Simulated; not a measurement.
# Single-point calculation of C₁₀N

- system: C₁₀N (slab, 11 atoms in the cell)
- method: DFT, PBE, dispersion d3bj, plane waves, PAW, no spin polarisation

The structure derives from a Materials Project entry. Some settings of this run were made unusual or wrong on purpose.

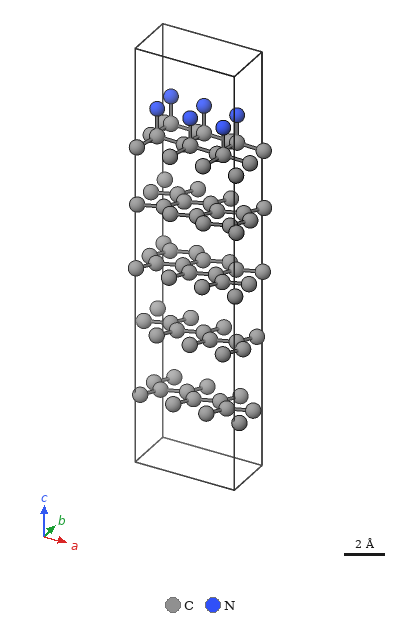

The structure (ball-and-stick view of the 3 × 2 repeat of the cell, with the vacuum cut short, seen slightly off an axis).

Outcome

| quantity | value |
| --- | --- |
| outcome | converged |
| electrons treated | 45 |
| free energy | −2810.3459 eV |
| Fermi energy | 2.848 eV |
| gap on the k-point mesh | none (metallic) |
| largest force (length of the vector) | 1.993 eV/Å |
| hardware | 1 thread of Intel Xeon (Sapphire Rapids), 32 GiB of memory available, shared host |
| wall time | 4.5 s |
| peak memory | 0.33 GiB |

A setting was made wrong on purpose: a cutoff far too low (`basis.ecutwfc`). The plane-wave basis is far from complete, so energies, forces and above all the stress are wrong. The program still converged; that alone doesn't make its numbers results for the intended system. The program warns: the cutoff is below the recommended one; the density in the vacuum is higher than it should be, so vacuum levels may be off.

Input file
```yaml
crystal:
  lattice:
    - [2.4655379968, 0.0, 0.0]
    - [-1.2327689984, 2.1341461181, 0.0]
    - [0.0, 0.0, 32.5979680033]
  atoms:
    - { symbol: C, position: [0.0833101796, 0.1666203592, 0.2607524494] }
    - { symbol: C, position: [0.4166898204, 0.8333796408, 0.2607524494] }
    - { symbol: C, position: [0.5833101796, 0.1666203592, 0.3650391026] }
    - { symbol: C, position: [0.9166898204, 0.8333796408, 0.3650391026] }
    - { symbol: C, position: [0.0135134803, 0.0270269606, 0.4685002703] }
    - { symbol: C, position: [0.3469679352, 0.6939358704, 0.4685032121] }
    - { symbol: C, position: [0.7000558641, 0.4001117282, 0.5716859774] }
    - { symbol: C, position: [1.0333933507, 1.0667867014, 0.5718284937] }
    - { symbol: C, position: [0.0291100226, 0.0582200453, 0.6650130677] }
    - { symbol: C, position: [0.3624272403, 0.7248544806, 0.6748516468] }
    - { symbol: "N", position: [0.3624620917, 0.7249241835, 0.719489464] }
basis:
  ecutwfc: "120 eV"
kpoints:
  mp_grid: { grid: [12, 12, 1] }
hamiltonian:
  xc: pbe
  dispersion: d3bj
scf:
  occupations: { method: gaussian, width: 0.1 }
  max_iter: 50
output:
  forces: true
  eigenvalues: true
efield:
  axis: 3
  dipole_correction: true
  ramp_width: 0.04
```

Command:
```bash
dft run input.yaml --threads 1 --pin off --max-ram 2560MiB --backend cpu --events-out ev --progress --plain --runs-dir out
```

What the program printed
```
Warning: basis.ecutwfc = 120 eV is below the records' recommended 420 eV, and the density's cutoff is lower with it unless basis.ecutrho_ratio is high enough to keep the records' density cutoff: compare with a run at a higher cutoff
Engine: dft, x86_64-unknown-linux-gnu
Pseudopotentials: kind: paw
Pseudopotential: C, paw, valence charge 4, recommended cutoff 420 eV (normal), C.paw
Pseudopotential: N, paw, valence charge 5, recommended cutoff 420 eV (normal), N.paw
Functional definition: PBE
  parameter kappa = 0.804
  parameter beta = 0.06672455060314922
  exchange = pbe_x(kappa = kappa, mu = beta*pi^2/3)
  correlation = pbe_c(beta = beta)
Crystal: 11 atoms, lattice volume = 171.525 Å³
Basis set: ecut = 120 eV, 503 PW (Γ), exchange–correlation on 18×18×240 points (8 copies of the dense FFT grid, shifted against one another)
Bands: 34, of which v1, the nominal top of the filled ones, is band 23 counted from 1 (22 counted from 0)
Symmetry: 2 space group operations
Space group: Cm (ITA 8), of the structure as read, at distance tolerance 5.6e-5 Å
k-points: 43 of 144 (time reversal used)
Non-local potential: C, projectors of the file, l = 0: 2, l = 1: 2, l = 2: 1
Non-local potential: N, projectors of the file, l = 0: 2, l = 1: 2, l = 2: 1
PAW form: soft (Blöchl's): semilocal exchange-correlation on the pseudo side does not see the compensation charge
PAW one-centre angular grid: C, 110 points (default); XC on 64 Gauss nodes
PAW one-centre angular grid: N, 110 points (default); XC on 64 Gauss nodes
Initial density: superposition of atomic densities (neutral atoms: chi_scale 0, normalization atom), corrected by the library's trained network
Initial wavefunctions: pseudopotential atomic-orbital guess
Functional: x = pbe(κ = 0.804, μ = 0.2195149727645171), c = pbe(β = 0.06672455060314922)
SCF iter   1: F=—  HF=-2816.807787 eV  |F-HF|=—  |Δ(HF+E_count)|=         —  Δρ=1.29e-1  dr2=2.68e1  ethr=1.77e-3  p=-0.075 e·Å  D=-7.90e-2 V/Å  ΔV_dip=2.57 eV  dr2_dipole=6.54e0  V_vac-E_F(+/−)=3.77/1.20 eV  ⟨swp⟩=12.3  Hψ=10215  notcnv=0  defer=33
efield: sawtooth ramp at fractional position 0.9701 (placed from the atoms, in the widest stretch of the axis that holds none; the zero of the levels goes with the place), width 0.0400; the density the first Hamiltonian is built on has a dipole p = -0.075 e·Å; the dipole correction subtracts the counter field D = -7.90e-2 V/Å, which shifts the + side's vacuum level by +2.57 eV against the − side's; the planar-averaged density in the ramp window peaks in size at 1.6e-4 e/Å³
preconditioner: auto → LDOS  [metal: Δε(μ)=0.056 eV  Ē_g=15.107 eV  σ=0.100 eV  W_gap=0.31  n_scr=22 (ndim 8)  ℏωp=19.0 eV  f_vac=0.443  D(μ)=1.22/eV (n_scr^D=10)  β→1.0]
SCF iter   2: F=—  HF=-2812.917547 eV  |F-HF|=—  |Δ(HF+E_count)|=    3.89e0  Δρ=6.29e-2  dr2=5.44e1  ethr=1.77e-3  p=-0.014 e·Å  D=-1.43e-2 V/Å  ΔV_dip=0.46 eV  dr2_dipole=2.67e1  V_vac-E_F(+/−)=5.35/4.90 eV  ⟨swp⟩=4.3  Hψ=4460  notcnv=0  defer=230  recentre
SCF iter   3: F=—  HF=-2810.539369 eV  |F-HF|=—  |Δ(HF+E_count)|=    2.38e0  Δρ=2.66e-2  dr2=1.02e0  ethr=1.77e-3  p=-0.050 e·Å  D=-5.30e-2 V/Å  ΔV_dip=1.73 eV  dr2_dipole=6.57e-2  V_vac-E_F(+/−)=5.70/3.98 eV  ⟨swp⟩=3.4  Hψ=3452  notcnv=0  defer=247
SCF iter   4: F=—  HF=-2810.351023 eV  |F-HF|=—  |Δ(HF+E_count)|=   1.88e-1  Δρ=3.21e-3  dr2=6.58e-2  ethr=1.77e-3  p=-0.043 e·Å  D=-4.52e-2 V/Å  ΔV_dip=1.47 eV  dr2_dipole=5.15e-3  V_vac-E_F(+/−)=5.76/4.29 eV  ⟨swp⟩=2.3  Hψ=2590  notcnv=0  defer=252
SCF iter   5: F=—  HF=-2810.354156 eV  |F-HF|=—  |Δ(HF+E_count)|=   3.13e-3  Δρ=2.19e-3  dr2=7.29e-2  ethr=1.46e-4  p=-0.044 e·Å  D=-4.66e-2 V/Å  ΔV_dip=1.52 eV  dr2_dipole=1.68e-2  V_vac-E_F(+/−)=5.72/4.20 eV  ⟨swp⟩=2.4  Hψ=2553  notcnv=0  defer=244
SCF iter   6: F=—  HF=-2810.345786 eV  |F-HF|=—  |Δ(HF+E_count)|=   8.37e-3  Δρ=6.72e-4  dr2=4.60e-3  ethr=1.46e-4  p=-0.038 e·Å  D=-4.06e-2 V/Å  ΔV_dip=1.32 eV  dr2_dipole=8.16e-4  V_vac-E_F(+/−)=5.68/4.36 eV  ⟨swp⟩=2.3  Hψ=2071  notcnv=0  defer=236
SCF iter   7: F=—  HF=-2810.346171 eV  |F-HF|=—  |Δ(HF+E_count)|=   3.85e-4  Δρ=2.48e-4  dr2=6.04e-4  ethr=1.02e-5  p=-0.039 e·Å  D=-4.16e-2 V/Å  ΔV_dip=1.36 eV  dr2_dipole=3.57e-4  V_vac-E_F(+/−)=5.65/4.30 eV  ⟨swp⟩=2.0  Hψ=1738  notcnv=0  defer=236
SCF iter   8: F=—  HF=-2810.346109 eV  |F-HF|=—  |Δ(HF+E_count)|=   6.17e-5  Δρ=8.66e-5  dr2=1.52e-4  ethr=1.34e-6  p=-0.039 e·Å  D=-4.11e-2 V/Å  ΔV_dip=1.34 eV  dr2_dipole=1.15e-4  V_vac-E_F(+/−)=5.65/4.31 eV  ⟨swp⟩=2.0  Hψ=1746  notcnv=0  defer=236
SCF iter   9: F=—  HF=-2810.346158 eV  |F-HF|=—  |Δ(HF+E_count)|=   4.95e-5  Δρ=4.42e-5  dr2=1.86e-5  ethr=3.37e-7  p=-0.039 e·Å  D=-4.10e-2 V/Å  ΔV_dip=1.34 eV  dr2_dipole=1.27e-5  V_vac-E_F(+/−)=5.64/4.31 eV  ⟨swp⟩=2.1  Hψ=1605  notcnv=0  defer=236
SCF iter  10: F=—  HF=-2810.345931 eV  |F-HF|=—  |Δ(HF+E_count)|=   2.27e-4  Δρ=3.16e-5  dr2=1.31e-6  ethr=4.13e-8  p=-0.039 e·Å  D=-4.09e-2 V/Å  ΔV_dip=1.33 eV  dr2_dipole=3.20e-9  V_vac-E_F(+/−)=5.64/4.31 eV  ⟨swp⟩=2.7  Hψ=2507  notcnv=0  defer=236
SCF iter  11: F=-2810.345933 eV  HF=-2810.345933 eV  |F-HF|=6.63e-8  |Δ(HF+E_count)|=   1.47e-6  Δρ=7.63e-6  dr2=9.92e-8  ethr=2.22e-10  p=-0.039 e·Å  D=-4.09e-2 V/Å  ΔV_dip=1.33 eV  dr2_dipole=2.63e-9  V_vac-E_F(+/−)=5.64/4.31 eV  ⟨swp⟩=17.7  Hψ=10856  notcnv=0
WARN: efield: at this solve's end the planar-averaged density reaches 1.63e-4 e/Å³ inside the ramp window [0.9394, 0.0408] (bound 1e-5 e/Å³); by the running means of the window's planes the mean density over a ramp is at most 1.17e-4 e/Å³, which is held to the bound (the quickstart, § The vacuum guard, A window that rings); the window's nearer edge stands 7.17 Å from this solve's nearest atom along the axis. Its work functions, free energy, forces, stress, dipole, levels and responses can be off, and this figure does not tell by how much. The cell may have no vacuum along `efield.axis`. A short vacuum, a low `basis.ecutwfc` or `basis.ecutrho_ratio` and negative occupations (`scf.occupations.method`) can put density there. See the manual's quickstart, § The vacuum guard
SCF 1 converged in 11 iterations: F = -2810.345933 eV  dr2 = 9.92e-8
  greatest PAW one-centre occupation: 0.910 electrons in one spin orbital (limit 2), on the N atom at site 10 (counted from 0), in its partial waves of l = 0
```

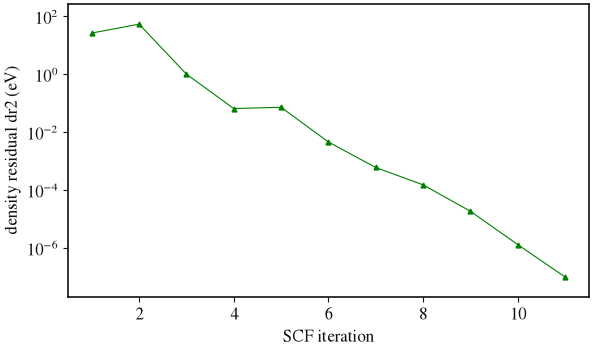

Convergence of the self-consistent field: density residual dr2 against the SCF iteration. The residual comes down, with one marked jump up, by a factor of about 2, at step 2.

```
SCF converged after 11 iterations
Free energy (F): -2810.345933 eV
Harris-Foulkes:  -2810.345933 eV  (|F-HF|=6.63e-8)
Internal energy: -2810.340060 eV  (E = F + TS)
E sigma→0 (E₀):  -2810.342996 eV
Entropy (-TS):   -0.005873 eV (-0.534 meV/atom)
Fermi energy:    2.847998 eV
Dipole field:    D = -0.040968 V/Å  (p = -0.038833 e·Å, saw-weighted, corrected)
Work function:   Φ+ = 5.6454 eV (in doubt: plateau slope 2.6e-2 eV/Å)   Φ− = 4.3136 eV (in doubt: plateau slope 2.4e-2 eV/Å)
Levels:          The Fermi level and band energies are counted from a zero that moves with the ramp; work functions are not
Vacuum region:   at the solve's end the planar-averaged density reaches 1.63e-4 e/Å³ inside the ramp window [0.9394, 0.0408] (bound 1e-5 e/Å³); by the running means of the window's planes the mean density over a ramp is at most 1.17e-4 e/Å³, which is held to the bound (the quickstart, § The vacuum guard, A window that rings)
--- Per-component energies (eV) ---
  E_band       = -354.276356
  E_kinetic    = 999.150394
  E_local      = -40150.742729  (includes V_loc(G=0)·N_el)
  E_nonlocal   = 230.604324
  E_hartree    = 19648.417446
  E_xc         = -558.876966
  E_vxc        = -695.937141  (∫ρ·V_xc dr)
  E_paw        = -1075.381715  (= ΣΔE_a)
  E_vpaw       = -34.512190  (= ΣTr[D̂ρ^β])
  E_aug_tail   = 0.002993  (compensation charges beyond the density's cutoff)
  E_efield     = 0.000795  (sawtooth field / dipole correction)
  E_vefield    = 0.308569  (∫n·V_field dr)
  E_ewald      = 18098.052913
  E_disp       = -1.567515  (pairwise vdW)
  E_smearing   = -0.005873  (= −TS)
  E_closure    = -0.000000  (closes the sum)
  Σ components = -2810.345933   (vs F -2810.345933, Δ=0.00e0)
--- Forces (eV/Å), atoms counted from 1 ---
  atom   1  C      0.00000000    -0.02473406    -0.01811099
  atom   2  C      0.00000000     0.02343476    -0.01689425
  atom   3  C      0.00000000     0.01237032    -0.06418565
  atom   4  C      0.00000000    -0.02280313     0.00828313
  atom   5  C      0.00000000     0.02577991    -0.01825863
  atom   6  C      0.00000000    -0.01495021    -0.02252260
  atom   7  C      0.00000000    -0.00945318     0.03387217
  atom   8  C      0.00000000     0.00750763    -0.17353368
  atom   9  C      0.00000000    -0.00587000    -0.98799738
  atom  10  C      0.00000000     0.00484816     1.99296690
  atom  11  N      0.00000000     0.00359313    -0.73340367
  max |Σ_I F_I| component: 2.77e-4 eV/Å
--- Band table (eV; the first three rows and the last of 43) ---
  k-point 0: bands = ["-22.9060", "-20.0652", "-19.5911", "-19.4876", "-19.3895", "-16.9823", "-7.0139", "-6.1678", "-5.7241", "-5.0750", "-4.5021", "-0.7786", "-0.7768", "-0.0185", "-0.0171", "0.4432", "0.4708", "0.5652", "0.5822", "0.5958", "0.6002", "1.8307", "5.6215", "5.9483", "5.9487", "6.4562", "6.9874", "7.5010", "7.9229", "8.7270", "9.2662", "9.5884", "9.6027", "9.8365"]
  k-point 1: bands = ["-22.7447", "-19.8871", "-19.4149", "-19.3119", "-19.2102", "-16.8450", "-6.9037", "-5.9436", "-5.4971", "-4.8632", "-4.3890", "-1.9542", "-1.2377", "-1.0751", "-0.5884", "-0.5401", "-0.4748", "-0.4241", "-0.0781", "0.0507", "0.1207", "1.9866", "5.2571", "5.8142", "5.8427", "6.6740", "7.2104", "7.7103", "8.1464", "8.9508", "9.4635", "9.7122", "10.4581", "10.5611"]
  k-point 2: bands = ["-22.2444", "-19.3504", "-18.8745", "-18.7718", "-18.6777", "-16.4398", "-6.4371", "-5.3737", "-4.9533", "-4.6484", "-4.2385", "-3.7693", "-3.6689", "-3.1936", "-3.0752", "-2.9934", "-2.1368", "-1.5114", "-1.0691", "-0.9098", "-0.8277", "1.6708", "3.7671", "5.7682", "6.5087", "7.3220", "7.8826", "8.2917", "8.7665", "9.0465", "9.6988", "9.8956", "10.1682", "10.3662"]
  k-point 42: bands = ["-19.1755", "-15.4612", "-14.9807", "-14.8817", "-14.7957", "-14.4322", "-10.7750", "-10.3273", "-9.8370", "-9.7406", "-9.7037", "-8.1020", "-7.2788", "-6.7998", "-6.7227", "-6.6152", "-3.4145", "-2.2969", "-1.0151", "-0.4789", "-0.0857", "0.4958", "0.9524", "3.5545", "5.1924", "5.3348", "5.8324", "6.8813", "10.5272", "11.4801", "11.7792", "12.4220", "12.8774", "13.1013"]
```
